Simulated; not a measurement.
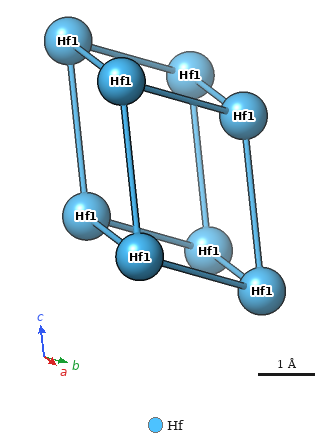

**Figure 1.** The input geometry of run A (ball-and-stick view of the cell of the calculation, seen slightly off an axis; atoms are numbered from 1 in the order of the input). An atom can appear more than once, as a periodic image.

**Mending a geometry relaxation on Hf**

System: Hf (P-1, 1 atom in the cell).
Method of run A: DFT, LDA, plane waves, PAW, no spin polarisation.

The structure derives from an entry of the Crystallography Open Database. Some settings of this run were made unusual or wrong on purpose. Text and figures count atoms from 1; the logs count them from 0 in places.

**Input, run A**
```yaml
crystal:
  lattice:
    - [-1.69499963, 1.65212262, 1.64090873]
    - [1.87648335, -1.65155032, 1.82182015]
    - [1.94105724, 1.89760792, -1.64033643]
  atoms:
    - { symbol: Hf, position: [0.0, 0.0, 0.0] }
hamiltonian:
  xc: lda
  pseudopotentials: { kind: paw }
kpoints:
  mp_grid: { grid: [11, 10, 10] }
scf:
  occupations: { method: methfessel_paxton, width: 5.0 }
  max_iter: 75
output:
  forces: true
  stress: true
  eigenvalues: true
relax:
  f_tol: 0.01
  max_steps: 40
  cell: { stress_tol: 0.05 }
```

Command:
```bash
dft run input.yaml --threads 2 --pin off --max-ram 5632MiB --backend cpu --events-out ev --progress --plain --runs-dir out
```

Hardware: 2 threads of Arm Neoverse V1, 24 GiB of memory available, shared host.

**Output, shortened to warnings, some set-up lines, iterations and results (run A)**
```
Basis set: ecut = 420 eV, 461 PW (Γ)
Symmetry: 2 space group operations
k-points: 552 of 1100
Initial density: superposition of atomic densities (neutral atoms: chi_scale 0, normalization atom), corrected by the library's trained network
[...]
SCF iter   1: F=—  HF=-15477.441787 eV  |F-HF|=—  |Δ(HF+E_count)|=         —  Δρ=1.40e-2  dr2=5.69e-2  ethr=1.77e-3  ⟨swp⟩=4.4  Hψ=60249  notcnv=0
SCF iter   2: F=—  HF=-15477.425000 eV  |F-HF|=—  |Δ(HF+E_count)|=   1.68e-2  S|Δr|=    0.00e0  Δρ=9.07e-3  dr2=2.37e-2  ethr=2.19e-4  ⟨swp⟩=2.0  Hψ=22943  notcnv=0
SCF iter   3: F=—  HF=-15477.418179 eV  |F-HF|=—  |Δ(HF+E_count)|=   6.82e-3  S|Δr|=    0.00e0  Δρ=4.38e-3  dr2=6.05e-3  ethr=9.13e-5  ⟨swp⟩=1.4  Hψ=16366  notcnv=0
SCF iter   4: F=—  HF=-15477.415568 eV  |F-HF|=—  |Δ(HF+E_count)|=   2.61e-3  S|Δr|=    0.00e0  Δρ=7.44e-4  dr2=7.13e-5  ethr=2.33e-5  ⟨swp⟩=2.9  Hψ=23826  notcnv=0
SCF iter   5: F=—  HF=-15477.415640 eV  |F-HF|=—  |Δ(HF+E_count)|=   7.23e-5  S|Δr|=    0.00e0  Δρ=1.65e-4  dr2=3.83e-6  ethr=2.74e-7  ⟨swp⟩=2.0  Hψ=25177  notcnv=0
[... 36 lines ...]
SCF iter   4: F=—  HF=-15477.577776 eV  |F-HF|=—  |Δ(HF+E_count)|=  5.42e-10  S|Δr|=    0.00e0  Δρ=1.76e-6  dr2=5.29e-10  ethr=1.64e-10  ⟨swp⟩=2.4  Hψ=22806  notcnv=0
SCF iter   5: F=—  HF=-15477.577776 eV  |F-HF|=—  |Δ(HF+E_count)|=  1.49e-10  S|Δr|=    0.00e0  Δρ=4.49e-7  dr2=2.81e-11  ethr=2.03e-12  ⟨swp⟩=2.0  Hψ=22972  notcnv=0
SCF iter   6: F=-15477.577776 eV  HF=-15477.577776 eV  |F-HF|=3.64e-12  |Δ(HF+E_count)|=  3.27e-11  S|Δr|=    0.00e0  Δρ=9.67e-8  dr2=2.38e-12  ethr=1.00e-12  ⟨swp⟩=6.0  …
SCF 6 converged in 6 iterations: F = -15477.577776 eV  dr2 = 2.38e-12
relax step   6: F+E_penalty+E_count = -15477.57777576 eV  Δ(F+E_penalty+E_count) = +2.867e-4 eV  max|allowed force component| = 0.000e0 eV/Å  Δτ_max = 0.0000 Å  P = -0.004 …
basis re-selected at this cell: Δ(F+E_penalty+E_count) = +2.867e-4 eV, ΔP = -0.005 GPa vs the last step (what re-selecting the basis moved, of the pressure what is left beyond the Pulay correction that the steps carried, after the strain that the cell walked since its last selection, with what the …
SCF converged after 6 iterations
Stability not checked: this state was not tested for a lower state beside it, because cold or Methfessel-Paxton smearing, or corrected tetrahedra, fill the levels in a way that the test cannot read (fill_not_monotonic; see scf.lower_state_search)
Free energy (F): -15477.577776 eV
Harris-Foulkes:  -15477.577776 eV  (|F-HF|=3.64e-12)
Internal energy: -15476.377598 eV  (E = F + TS)
E sigma→0 (E₀):  -15477.277731 eV
Entropy (-TS):   -1.200177 eV (-1200.177 meV/atom)
Fermi energy:    19.925999 eV
--- Per-component energies (eV) ---
  E_band       = 50.920096
  E_kinetic    = 425.552422
  E_local      = -5038.643136  (includes V_loc(G=0)·N_el)
  E_nonlocal   = -1231.904213
  E_hartree    = 2373.149817
  E_xc         = -296.932017
  E_vxc        = -265.811638  (∫ρ·V_xc dr)
  E_paw        = -6685.797994  (= ΣΔE_a)
  E_vpaw       = 1415.427067  (= ΣTr[D̂ρ^β])
  E_aug_tail   = -0.000001  (compensation charges beyond the density's cutoff)
  E_ewald      = -5024.259718
  E_core_change = 2.457243  (= ΣΔE_core)
  E_smearing   = -1.200177  (= −TS)
  E_closure    = -0.000000  (closes the sum)
  Σ components = -15477.577776   (vs F -15477.577776, Δ=0.00e0)
--- Forces (eV/Å), atoms counted from 1 ---
  atom   1  Hf     0.00000000     0.00000000     0.00000000
  max |Σ_I F_I| component: 0.00e0 eV/Å
--- Stress (GPa, compression-positive) ---
        0.004965      -0.007621      -0.005777
       -0.007621      -0.015433       0.000788
       -0.005777       0.000788      -0.002373
  P = ⅓ Tr σ = -0.0043 GPa (-0.043 kbar)
--- Relaxed structure (5 steps of the walk, 5 accepted, 1 SCFs on fresh bases) ---
  F+E_penalty+E_count = -15477.57777576 eV   max|allowed force component| = 0.000e0 eV/Å   (the final SCF, on the basis selected at the relaxed cell)
  cell:  # Å, volume = 21.9024 Å³
[...]
```

What should be changed in this input?

Answer. A setting was made wrong on purpose: a smearing of electronvolts (`scf.occupations`). So wide a smearing fills empty bands and washes out gaps and moments. The run converged all the same; its numbers are those of the faulty input and shouldn't be used.

A run of the same system that converges differs from this input as follows (lines with − go, lines with + come):
```diff
-  occupations: { method: methfessel_paxton, width: 5.0 }
-  max_iter: 75
+  occupations: { method: fermi_dirac, width: 0.05 }
```

**Output, shortened to warnings, some set-up lines, iterations and results (run B)**
```
Basis set: ecut = 420 eV, 461 PW (Γ)
Symmetry: 2 space group operations
k-points: 552 of 1100
Initial density: superposition of atomic densities (neutral atoms: chi_scale 0, normalization atom), corrected by the library's trained network
[...]
SCF iter   1: F=—  HF=-15476.539726 eV  |F-HF|=—  |Δ(HF+E_count)|=         —  Δρ=5.60e-3  dr2=5.88e-3  ethr=1.77e-3  ⟨swp⟩=5.4  Hψ=40886  notcnv=0
SCF iter   2: F=—  HF=-15476.538737 eV  |F-HF|=—  |Δ(HF+E_count)|=   9.89e-4  Δρ=3.69e-3  dr2=2.61e-3  ethr=2.26e-5  ⟨swp⟩=1.5  Hψ=15784  notcnv=0
SCF iter   3: F=—  HF=-15476.538534 eV  |F-HF|=—  |Δ(HF+E_count)|=   2.03e-4  Δρ=1.23e-3  dr2=4.18e-4  ethr=1.00e-5  ⟨swp⟩=2.0  Hψ=13338  notcnv=0
SCF iter   4: F=—  HF=-15476.538172 eV  |F-HF|=—  |Δ(HF+E_count)|=   3.61e-4  Δρ=3.50e-4  dr2=1.28e-5  ethr=1.61e-6  ⟨swp⟩=2.0  Hψ=16115  notcnv=0
SCF iter   5: F=—  HF=-15476.538167 eV  |F-HF|=—  |Δ(HF+E_count)|=   4.83e-6  Δρ=5.04e-5  dr2=3.61e-7  ethr=4.94e-8  ⟨swp⟩=2.0  Hψ=16610  notcnv=0
[... 72 lines ...]
SCF iter   5: F=—  HF=-15476.757491 eV  |F-HF|=—  |Δ(HF+E_count)|=   3.97e-9  Δρ=2.91e-6  dr2=7.08e-10  ethr=6.94e-11  ⟨swp⟩=2.0  Hψ=16580  notcnv=0
SCF iter   6: F=—  HF=-15476.757491 eV  |F-HF|=—  |Δ(HF+E_count)|=  1.42e-10  Δρ=3.46e-7  dr2=1.30e-11  ethr=2.72e-12  ⟨swp⟩=2.0  Hψ=16626  notcnv=0
SCF iter   7: F=-15476.757491 eV  HF=-15476.757491 eV  |F-HF|=3.64e-12  |Δ(HF+E_count)|=  7.28e-12  Δρ=3.40e-8  dr2=2.83e-13  ethr=1.00e-12  ⟨swp⟩=6.0  Hψ=45653  notcnv=0
SCF 11 converged in 7 iterations: F = -15476.757491 eV  dr2 = 2.83e-13
relax step  11: F+E_penalty+E_count = -15476.75749144 eV  Δ(F+E_penalty+E_count) = +2.686e-4 eV  max|allowed force component| = 0.000e0 eV/Å  Δτ_max = 0.0000 Å  P = -0.000 …
basis re-selected at this cell: Δ(F+E_penalty+E_count) = +2.686e-4 eV, ΔP = -0.002 GPa vs the last step (what re-selecting the basis moved, of the pressure what is left beyond the Pulay correction that the steps carried, after the strain that the cell walked since its last selection, with what the …
SCF converged after 7 iterations
Free energy (F): -15476.757491 eV
Harris-Foulkes:  -15476.757491 eV  (|F-HF|=3.64e-12)
Internal energy: -15476.746984 eV  (E = F + TS)
E sigma→0 (E₀):  -15476.752237 eV
Entropy (-TS):   -0.010508 eV (-10.508 meV/atom)
Fermi energy:    21.281622 eV
--- Per-component energies (eV) ---
  E_band       = 83.552742
  E_kinetic    = 428.782212
  E_local      = -4857.953028  (includes V_loc(G=0)·N_el)
  E_nonlocal   = -1232.521805
  E_hartree    = 2300.668599
  E_xc         = -298.854646
  E_vxc        = -268.224274  (∫ρ·V_xc dr)
  E_paw        = -6686.624175  (= ΣΔE_a)
  E_vpaw       = 1412.132415  (= ΣTr[D̂ρ^β])
  E_aug_tail   = -0.000002  (compensation charges beyond the density's cutoff)
  E_ewald      = -5132.701382
  E_core_change = 2.457243  (= ΣΔE_core)
  E_smearing   = -0.010508  (= −TS)
  E_closure    = 0.000000  (closes the sum)
  Σ components = -15476.757491   (vs F -15476.757491, Δ=0.00e0)
--- Forces (eV/Å), atoms counted from 1 ---
  atom   1  Hf     0.00000000     0.00000000     0.00000000
  max |Σ_I F_I| component: 0.00e0 eV/Å
--- Stress (GPa, compression-positive) ---
       -0.004684      -0.013920      -0.005406
       -0.013920       0.021728       0.002265
       -0.005406       0.002265      -0.017681
  P = ⅓ Tr σ = -0.0002 GPa (-0.002 kbar)
--- Relaxed structure (10 steps of the walk, 10 accepted, 1 SCFs on fresh bases) ---
  F+E_penalty+E_count = -15476.75749144 eV   max|allowed force component| = 0.000e0 eV/Å   (the final SCF, on the basis selected at the relaxed cell)
  cell:  # Å, volume = 20.4762 Å³
    - [-1.826624445657579, 1.8299251745798324, 1.5462090449693537]
    - [1.8412122299571727, -1.8220468999327566, 1.5224307291078194]
    - [1.820438060232779, 1.8146930976896014, -1.536867198026108]
  atoms:
    - { symbol: Hf, position: [0.0, 0.0, 0.0] }
```

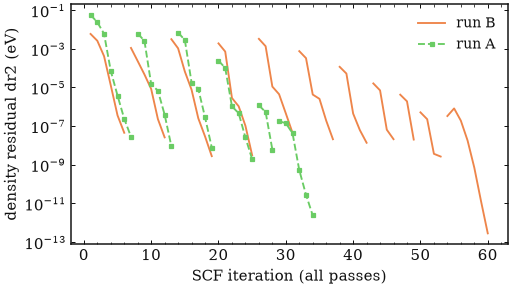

**Figure 2.** Convergence of the two runs: density residual dr2 against the SCF iteration. A break in a curve parts two SCF passes. Run B takes 60 iterations in all, and run A takes 34.

**The two runs side by side**

```tsv
quantity	run A	run B
outcome	converged	converged
free energy per atom (eV)	−15477.5778	−15476.7575
energy per atom, smearing taken to zero (eV)	−15477.2777	−15476.7522
gap on the mesh (eV)	0.00	0.00
pressure (GPa)	0.00	0.00
volume per atom (Å³)	21.90	20.48
largest force (eV/Å)	0.000	0.000
SCF iterations	34	60
irreducible k-points	552	552
wall time (shared host)	57 s	78 s
```

The energy of run B (smearing taken to zero) is 525.5 meV per atom higher, which comes mainly from the change of smearing; a solver setting shouldn't move a converged energy. The volume per atom goes from 21.90 to 20.48 Å³. The SCF takes 60 iterations over all geometry steps against 34.

Notes on run B: Spin–orbit coupling is left out, which matters for Hf.
